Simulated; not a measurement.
## Run report: Al₈Sb₈SiH₆C, geometry relaxation (part 1 of 3)

System: Al₈Sb₈SiH₆C (slab, 24 atoms in the cell).
Method: DFT PBE+D3(BJ), scalar-relativistic, plane waves, PAW, no spin polarisation.

The structure derives from an entry of the Crystallography Open Database. The input holds or restrains some coordinates. Forces given for the steps count only the free coordinates. It belongs to a series of runs on one base structure; here: 1 MeSiH3 a cell, upright, over a hollow Sb-Al-Sb site.

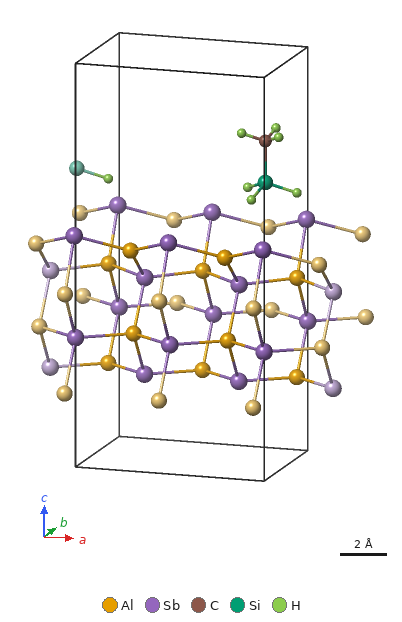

Figure 1. The input geometry (ball-and-stick view of the cell of the calculation, with the vacuum cut short, seen slightly off an axis; neighbours outside the cell are drawn fainter). An atom can appear more than once, as a periodic image.

**Results in brief**

| quantity | value |
| --- | --- |
| outcome | converged under the restraints of the input |
| electrons treated | 158 |
| free energy | −57160.7531 eV |
| work function, top face | 3.52 eV |
| work function, bottom face | 4.39 eV |
| Fermi energy | −0.312 eV |
| gap on the k-point mesh | 0.66 eV |
| final volume | 1456.98 Å³ |
| work function (upper face) | 3.52 eV |
| largest force (length of the vector) at the end, held atoms and coordinates included | 1.329 eV/Å |
| hardware | 4 threads of Arm Neoverse V2, 24 GiB of memory available, shared host |
| wall time | 13 min (CPU time 40 min) |
| peak memory | 2.8 GiB |

**Remarks**

The program warns: the exchange-correlation potential is rough where the density is thin.

**Input**
```yaml
crystal:
  lattice:
    - [8.6961437644, 0.0, 0.0]
    - [0.0, 6.149102226, 0.0]
    - [0.0, 0.0, 27.2467078233]
  atoms:
    - { symbol: Al, position: [0.5, 0.75, 0.2936134542] }
    - { symbol: Al, position: [0.0, 0.75, 0.2936134542] }
    - { symbol: Sb, position: [0.25, 0.5, 0.2936134542] }
    - { symbol: Sb, position: [0.75, 0.5, 0.2936134542] }
    - { symbol: Al, position: [0.75, 0.25, 0.3734042295] }
    - { symbol: Al, position: [0.25, 0.25, 0.3734042295] }
    - { symbol: Sb, position: [0.5, 0.0, 0.3734042295] }
    - { symbol: Sb, position: [0.0, 0.0, 0.3734042295] }
    - { symbol: Al, position: [0.0, 0.7578550964, 0.4573401291] }
    - { symbol: Al, position: [0.5, 0.7578550964, 0.4573401291] }
    - { symbol: Sb, position: [0.75, 0.5085131296, 0.4526892744] }
    - { symbol: Sb, position: [0.25, 0.5085131296, 0.4526892744] }
    - { symbol: Al, position: [0.25, 0.1792697763, 0.513987986] }
    - { symbol: Al, position: [0.75, 0.1792697763, 0.513987986] }
    - { symbol: Sb, position: [0.0, -0.0306283105, 0.5432166625] }
    - { symbol: Sb, position: [0.5, -0.0306283105, 0.5432166625] }
    - { symbol: C, position: [0.8756614109, 0.5671700326, 0.6902179085] }
    - { symbol: Si, position: [0.8756614109, 0.5671700326, 0.6217142195] }
    - { symbol: H, position: [0.8923998099, 0.7356216905, 0.7037718396] }
    - { symbol: H, position: [0.9704479286, 0.4624291026, 0.7037718396] }
    - { symbol: H, position: [0.7641316932, 0.5034445272, 0.7037718396] }
    - { symbol: H, position: [0.75, 0.7060043851, 0.6037744374] }
    - { symbol: H, position: [0.8534715798, 0.3438447999, 0.6037744374] }
    - { symbol: H, position: [1.023507852, 0.6516461354, 0.6037744374] }
basis:
  ecutwfc: 420
kpoints:
  mp_grid: { grid: [2, 3, 1] }
hamiltonian:
  xc: pbe
  dispersion: d3bj
scf:
  occupations: { method: gaussian, width: 0.05 }
output:
  forces: true
  eigenvalues: true
  write_density: true
  write_potential: true
  elf: true
  volumetric_format: npy
relax:
  adjacent_minimum: "off"
  f_tol: 0.04
  max_steps: 100
  constraints: [{ sites: [0, 1, 2, 3, 4, 5, 6, 7] }]
efield:
  axis: 3
  dipole_correction: true
  ramp_width: 0.04
```

Command:
```bash
dft run input.yaml --threads 4 --pin off --max-ram 10240MiB --backend cpu --events-out ev --progress --plain --runs-dir out
```

**Output**
```
Engine: dft, aarch64-unknown-linux-gnu
Pseudopotentials: kind: paw
Pseudopotential: Al, paw, valence charge 3, recommended cutoff 420 eV (normal), Al.paw
Pseudopotential: Sb, paw, valence charge 15, recommended cutoff 420 eV (normal), Sb.paw
Pseudopotential: C, paw, valence charge 4, recommended cutoff 420 eV (normal), C.paw
Pseudopotential: Si, paw, valence charge 4, recommended cutoff 420 eV (normal), Si.paw
Pseudopotential: H, paw, valence charge 1, recommended cutoff 420 eV (normal), H.paw
Functional definition: PBE
  parameter kappa = 0.804
  parameter beta = 0.06672455060314922
  exchange = pbe_x(kappa = kappa, mu = beta*pi^2/3)
  correlation = pbe_c(beta = beta)
Crystal: 24 atoms, lattice volume = 1456.976 Å³
Basis set: ecut = 420 eV, 28439 PW (Γ), exchange–correlation on 120×90×384 points (8 copies of the dense FFT grid, shifted against one another)
Bands: 103, of which v1, the nominal top of the filled ones, is band 79 counted from 1 (78 counted from 0)
Symmetry: 1 space group operations
Space group: P1 (ITA 1), of the structure as read, at distance tolerance 1.1e-4 Å
k-points: 4 of 6 (time reversal used)
Non-local potential: Al, projectors of the file, l = 0: 2, l = 1: 2, l = 2: 1
Non-local potential: Sb, projectors of the file, l = 0: 2, l = 1: 2, l = 2: 2, l = 3: 2
Non-local potential: C, projectors of the file, l = 0: 2, l = 1: 2, l = 2: 1
Non-local potential: Si, projectors of the file, l = 0: 2, l = 1: 2, l = 2: 2
Non-local potential: H, projectors of the file, l = 0: 2, l = 1: 1
PAW form: soft (Blöchl's): semilocal exchange-correlation on the pseudo side does not see the compensation charge
PAW one-centre angular grid: Al, 110 points (default); XC on 64 Gauss nodes
PAW one-centre angular grid: Sb, 590 points (default); XC on 64 Gauss nodes
PAW one-centre angular grid: C, 110 points (default); XC on 64 Gauss nodes
PAW one-centre angular grid: Si, 110 points (default); XC on 64 Gauss nodes
PAW one-centre angular grid: H, 110 points (default); XC on 64 Gauss nodes
Initial density: superposition of atomic densities (neutral atoms: chi_scale 0, normalization atom), corrected by the library's trained network
Initial wavefunctions: pseudopotential atomic-orbital guess
Functional: x = pbe(κ = 0.804, μ = 0.2195149727645171), c = pbe(β = 0.06672455060314922)
SCF iter   1: F=—  HF=-57160.181145 eV  |F-HF|=—  |Δ(HF+E_count)|=         —  Δρ=1.94e-3  dr2=3.42e-1  ethr=1.77e-3  p=0.119 e·Å  D=1.48e-2 V/Å  ΔV_dip=-0.40 eV  dr2_dipole=4.21e-2  V_vac-E_F(+/−)=4.18/4.58 eV  ⟨swp⟩=8.0  Hψ=1827  notcnv=0  defer=34
efield: sawtooth ramp at fractional position 0.9787 (placed from the atoms, in the widest stretch of the axis that holds none; the zero of the levels goes with the place), width 0.0400; the density the first Hamiltonian is built on has a dipole p = 0.119 e·Å; the dipole correction subtracts the counter field D = 1.48e-2 V/Å, which shifts the + side's vacuum level by -0.40 eV against the − side's; the planar-averaged density in the ramp window peaks in size at 1.0e-5 e/Å³
preconditioner: auto → Resta (q_TF=auto, 1.884 Å⁻¹)  ε∞=2.3  [insulator: Δε(μ)=0.742 eV  Ē_g=7.651 eV  σ=0.050 eV  W_gap=1.00  n_scr=166 (ndim 8)  ℏωp=8.6 eV  f_vac=0.572  D(μ)=0.00/eV (n_scr^D=0)  ε∞_Penn≈2.3  vacuum switching on, ρ_ref=4.2e-3 e/Å³]
SCF iter   2: F=—  HF=-57160.197567 eV  |F-HF|=—  |Δ(HF+E_count)|=   1.64e-2  Δρ=1.43e-3  dr2=6.37e-1  ethr=2.16e-4  p=-0.032 e·Å  D=-3.98e-3 V/Å  ΔV_dip=0.11 eV  dr2_dipole=3.07e-1  V_vac-E_F(+/−)=4.40/4.29 eV  ⟨swp⟩=3.0  Hψ=553  notcnv=0  defer=80  recentre
SCF iter   3: F=—  HF=-57160.148015 eV  |F-HF|=—  |Δ(HF+E_count)|=   4.96e-2  Δρ=1.14e-3  dr2=1.46e-1  ethr=2.16e-4  p=0.156 e·Å  D=1.93e-2 V/Å  ΔV_dip=-0.53 eV  dr2_dipole=2.69e-2  V_vac-E_F(+/−)=3.98/4.51 eV  ⟨swp⟩=2.8  Hψ=422  notcnv=0  defer=80
SCF iter   4: F=—  HF=-57160.134342 eV  |F-HF|=—  |Δ(HF+E_count)|=   1.37e-2  Δρ=3.80e-4  dr2=4.59e-3  ethr=9.23e-5  p=0.163 e·Å  D=2.02e-2 V/Å  ΔV_dip=-0.55 eV  dr2_dipole=3.00e-5  V_vac-E_F(+/−)=3.85/4.40 eV  ⟨swp⟩=2.0  Hψ=482  notcnv=0  defer=80
SCF iter   5: F=—  HF=-57160.135550 eV  |F-HF|=—  |Δ(HF+E_count)|=   1.21e-3  Δρ=1.93e-4  dr2=9.99e-4  ethr=2.91e-6  p=0.175 e·Å  D=2.17e-2 V/Å  ΔV_dip=-0.59 eV  dr2_dipole=1.35e-5  V_vac-E_F(+/−)=3.80/4.39 eV  ⟨swp⟩=2.0  Hψ=488  notcnv=0  defer=80
SCF iter   6: F=—  HF=-57160.135929 eV  |F-HF|=—  |Δ(HF+E_count)|=   3.79e-4  Δρ=7.98e-5  dr2=1.59e-4  ethr=6.32e-7  p=0.179 e·Å  D=2.23e-2 V/Å  ΔV_dip=-0.61 eV  dr2_dipole=4.37e-8  V_vac-E_F(+/−)=3.78/4.38 eV  ⟨swp⟩=2.0  Hψ=448  notcnv=0  defer=80
SCF iter   7: F=-57160.136013 eV  HF=-57160.135996 eV  |F-HF|=1.64e-5  |Δ(HF+E_count)|=   6.77e-5  Δρ=2.92e-5  dr2=1.99e-5  ethr=2.53e-8  p=0.181 e·Å  D=2.24e-2 V/Å  ΔV_dip=-0.61 eV  dr2_dipole=1.35e-7  V_vac-E_F(+/−)=3.77/4.38 eV  ⟨swp⟩=25.2  Hψ=4745  notcnv=0
SCF 1 converged in 7 iterations: F = -57160.136013 eV  dr2 = 1.99e-5
  greatest PAW one-centre occupation: 0.996 electrons in one spin orbital (limit 2), on the Sb atom at site 14 (counted from 0), in its partial waves of l = 2
relax step   1: F+E_penalty+E_count = -57160.13601283 eV  Δ(F+E_penalty+E_count) = +0.000e0 eV  max|allowed force component| = 6.480e-1 eV/Å  Δτ_max = 0.0000 Å  (7 SCF iters, dr2 threshold 4.00e-5 eV, accepted)
Initial density: handed on by an earlier stage of this run
Initial wavefunctions: those handed on with the density
iter 1 solved again at ethr=6.87e-5 eV; its pass at ethr=3.10e-3 eV (dr2=1.09e-1 eV) is discarded
SCF iter   1: F=—  HF=-57160.310539 eV  |F-HF|=—  |Δ(HF+E_count)|=         —  Δρ=3.34e-3  dr2=1.11e-1  ethr=6.87e-5  p=0.181 e·Å  D=2.24e-2 V/Å  ΔV_dip=-0.61 eV  dr2_dipole=7.05e-5  V_vac-E_F(+/−)=3.77/4.38 eV  ⟨swp⟩=1.2  Hψ=1310  notcnv=0  defer=79
efield: sawtooth ramp at fractional position 0.9787 (handed on by an earlier solve), width 0.0400; the density the first Hamiltonian is built on has a dipole p = 0.181 e·Å; the dipole correction subtracts the counter field D = 2.24e-2 V/Å, which shifts the + side's vacuum level by -0.61 eV against the − side's; the planar-averaged density in the ramp window peaks in size at 1.1e-6 e/Å³
preconditioner: auto → Resta (q_TF=auto, 1.884 Å⁻¹)  ε∞=2.3  [insulator: Δε(μ)=0.667 eV  Ē_g=7.443 eV  σ=0.050 eV  W_gap=1.00  n_scr=166 (ndim 8)  ℏωp=8.5 eV  f_vac=0.572  D(μ)=0.00/eV (n_scr^D=0)  ε∞_Penn≈2.3  vacuum switching on, ρ_ref=4.0e-3 e/Å³]
SCF iter   2: F=—  HF=-57160.292087 eV  |F-HF|=—  |Δ(HF+E_count)|=   1.85e-2  Δρ=1.62e-3  dr2=2.38e-2  ethr=6.87e-5  p=0.172 e·Å  D=2.14e-2 V/Å  ΔV_dip=-0.58 eV  dr2_dipole=6.54e-4  V_vac-E_F(+/−)=3.79/4.37 eV  ⟨swp⟩=2.0  Hψ=486  notcnv=0  defer=79
SCF iter   3: F=—  HF=-57160.295626 eV  |F-HF|=—  |Δ(HF+E_count)|=   3.54e-3  Δρ=4.69e-4  dr2=5.61e-2  ethr=1.51e-5  p=0.227 e·Å  D=2.82e-2 V/Å  ΔV_dip=-0.77 eV  dr2_dipole=2.05e-2  V_vac-E_F(+/−)=3.65/4.42 eV  ⟨swp⟩=2.0  Hψ=498  notcnv=0  defer=79
SCF iter   4: F=—  HF=-57160.291131 eV  |F-HF|=—  |Δ(HF+E_count)|=   4.50e-3  Δρ=2.49e-4  dr2=1.22e-2  ethr=1.51e-5  p=0.166 e·Å  D=2.07e-2 V/Å  ΔV_dip=-0.56 eV  dr2_dipole=5.18e-3  V_vac-E_F(+/−)=3.79/4.36 eV  ⟨swp⟩=2.0  Hψ=451  notcnv=0  defer=79
SCF iter   5: F=—  HF=-57160.289870 eV  |F-HF|=—  |Δ(HF+E_count)|=   1.26e-3  Δρ=7.81e-5  dr2=4.03e-4  ethr=7.75e-6  p=0.186 e·Å  D=2.32e-2 V/Å  ΔV_dip=-0.63 eV  dr2_dipole=1.05e-4  V_vac-E_F(+/−)=3.74/4.37 eV  ⟨swp⟩=1.0  Hψ=476  notcnv=0  defer=79
SCF iter   6: F=—  HF=-57160.289863 eV  |F-HF|=—  |Δ(HF+E_count)|=   6.69e-6  Δρ=2.98e-5  dr2=2.77e-5  ethr=2.55e-7  p=0.189 e·Å  D=2.35e-2 V/Å  ΔV_dip=-0.64 eV  dr2_dipole=1.23e-6  V_vac-E_F(+/−)=3.73/4.37 eV  ⟨swp⟩=2.0  Hψ=398  notcnv=0  defer=79
SCF iter   7: F=-57160.289868 eV  HF=-57160.289868 eV  |F-HF|=1.25e-7  |Δ(HF+E_count)|=   4.89e-6  Δρ=1.11e-5  dr2=3.85e-6  ethr=1.66e-8  p=0.190 e·Å  D=2.36e-2 V/Å  ΔV_dip=-0.64 eV  dr2_dipole=1.85e-9  V_vac-E_F(+/−)=3.73/4.37 eV  ⟨swp⟩=24.0  Hψ=4523  notcnv=0
SCF 2 converged in 7 iterations: F = -57160.289868 eV  dr2 = 3.85e-6
  greatest PAW one-centre occupation: 0.995 electrons in one spin orbital (limit 2), on the Sb atom at site 14 (counted from 0), in its partial waves of l = 2
relax step   2: F+E_penalty+E_count = -57160.28986765 eV  Δ(F+E_penalty+E_count) = -1.539e-1 eV  max|allowed force component| = 2.401e-1 eV/Å  Δτ_max = 0.1998 Å  (7 SCF iters, dr2 threshold 2.62e-5 eV, accepted)
[... from here on the SCF iterations and repeated set-up lines of each step are left out, up to the last step ...]
SCF 3 converged in 8 iterations: F = -57160.366184 eV  dr2 = 6.38e-7
relax step   3: F+E_penalty+E_count = -57160.36618369 eV  Δ(F+E_penalty+E_count) = -7.632e-2 eV  max|allowed force component| = 1.902e-1 eV/Å  Δτ_max = 0.1950 Å  (8 SCF iters, dr2 threshold 3.60e-6 eV, accepted)
SCF 4 converged in 8 iterations: F = -57160.417111 eV  dr2 = 4.16e-7
relax step   4: F+E_penalty+E_count = -57160.41711105 eV  Δ(F+E_penalty+E_count) = -5.093e-2 eV  max|allowed force component| = 1.051e-1 eV/Å  Δτ_max = 0.1947 Å  (8 SCF iters, dr2 threshold 4.96e-6 eV, accepted)
SCF 5 converged in 8 iterations: F = -57160.445756 eV  dr2 = 2.82e-7
relax step   5: F+E_penalty+E_count = -57160.44575582 eV  Δ(F+E_penalty+E_count) = -2.864e-2 eV  max|allowed force component| = 9.305e-2 eV/Å  Δτ_max = 0.1946 Å  (8 SCF iters, dr2 threshold 3.38e-6 eV, accepted)
SCF 6 converged in 10 iterations: F = -57160.469941 eV  dr2 = 8.10e-9
relax step   6: F+E_penalty+E_count = -57160.46994134 eV  Δ(F+E_penalty+E_count) = -2.419e-2 eV  max|allowed force component| = 6.408e-2 eV/Å  Δτ_max = 0.2000 Å  (10 SCF iters, dr2 threshold 2.65e-6 eV, accepted)
SCF 7 converged in 10 iterations: F = -57160.488153 eV  dr2 = 6.31e-9
relax step   7: F+E_penalty+E_count = -57160.48815287 eV  Δ(F+E_penalty+E_count) = -1.821e-2 eV  max|allowed force component| = 1.568e-1 eV/Å  Δτ_max = 0.1943 Å  (10 SCF iters, dr2 threshold 1.95e-6 eV, accepted)
SCF 8 converged in 7 iterations: F = -57160.506224 eV  dr2 = 2.89e-6
relax step   8: F+E_penalty+E_count = -57160.50622409 eV  Δ(F+E_penalty+E_count) = -1.807e-2 eV  max|allowed force component| = 1.710e-1 eV/Å  Δτ_max = 0.1949 Å  (7 SCF iters, dr2 threshold 1.17e-5 eV, accepted)
SCF 9 converged in 6 iterations: F = -57160.530729 eV  dr2 = 2.51e-5
relax step   9: F+E_penalty+E_count = -57160.53072898 eV  Δ(F+E_penalty+E_count) = -2.450e-2 eV  max|allowed force component| = 1.814e-1 eV/Å  Δτ_max = 0.1944 Å  (6 SCF iters, dr2 threshold 2.92e-5 eV, accepted)
SCF 10 converged in 7 iterations: F = -57160.560241 eV  dr2 = 4.99e-6
relax step  10: F+E_penalty+E_count = -57160.56024101 eV  Δ(F+E_penalty+E_count) = -2.951e-2 eV  max|allowed force component| = 1.503e-1 eV/Å  Δτ_max = 0.1937 Å  (7 SCF iters, dr2 threshold 3.29e-5 eV, accepted)
SCF 11 converged in 7 iterations: F = -57160.583827 eV  dr2 = 4.02e-6
relax step  11: F+E_penalty+E_count = -57160.58382673 eV  Δ(F+E_penalty+E_count) = -2.359e-2 eV  max|allowed force component| = 1.607e-1 eV/Å  Δτ_max = 0.1965 Å  (7 SCF iters, dr2 threshold 1.55e-5 eV, accepted)
SCF 12 converged in 7 iterations: F = -57160.597582 eV  dr2 = 3.68e-6
relax step  12: F+E_penalty+E_count = -57160.59758151 eV  Δ(F+E_penalty+E_count) = -1.375e-2 eV  max|allowed force component| = 1.844e-1 eV/Å  Δτ_max = 0.1922 Å  (7 SCF iters, dr2 threshold 1.77e-5 eV, accepted)
SCF 13 converged in 6 iterations: F = -57160.609320 eV  dr2 = 7.67e-6
relax step  13: F+E_penalty+E_count = -57160.60932014 eV  Δ(F+E_penalty+E_count) = -1.174e-2 eV  max|allowed force component| = 1.757e-1 eV/Å  Δτ_max = 0.1938 Å  (6 SCF iters, dr2 threshold 3.40e-5 eV, accepted)
SCF 14 converged in 6 iterations: F = -57160.620737 eV  dr2 = 1.50e-5
relax step  14: F+E_penalty+E_count = -57160.62073747 eV  Δ(F+E_penalty+E_count) = -1.142e-2 eV  max|allowed force component| = 2.024e-1 eV/Å  Δτ_max = 0.1941 Å  (6 SCF iters, dr2 threshold 2.81e-5 eV, accepted)
SCF 15 converged in 6 iterations: F = -57160.634085 eV  dr2 = 2.31e-5
relax step  15: F+E_penalty+E_count = -57160.63408476 eV  Δ(F+E_penalty+E_count) = -1.335e-2 eV  max|allowed force component| = 1.960e-1 eV/Å  Δτ_max = 0.1989 Å  (6 SCF iters, dr2 threshold 3.72e-5 eV, accepted)
SCF 16 converged in 6 iterations: F = -57160.649959 eV  dr2 = 2.43e-5
relax step  16: F+E_penalty+E_count = -57160.64995889 eV  Δ(F+E_penalty+E_count) = -1.587e-2 eV  max|allowed force component| = 1.692e-1 eV/Å  Δτ_max = 0.1950 Å  (6 SCF iters, dr2 threshold 3.61e-5 eV, accepted)
SCF 17 converged in 7 iterations: F = -57160.667924 eV  dr2 = 1.93e-6
relax step  17: F+E_penalty+E_count = -57160.66792391 eV  Δ(F+E_penalty+E_count) = -1.797e-2 eV  max|allowed force component| = 1.581e-1 eV/Å  Δτ_max = 0.1951 Å  (7 SCF iters, dr2 threshold 2.13e-5 eV, accepted)
SCF 18 converged in 7 iterations: F = -57160.684679 eV  dr2 = 1.62e-6
```
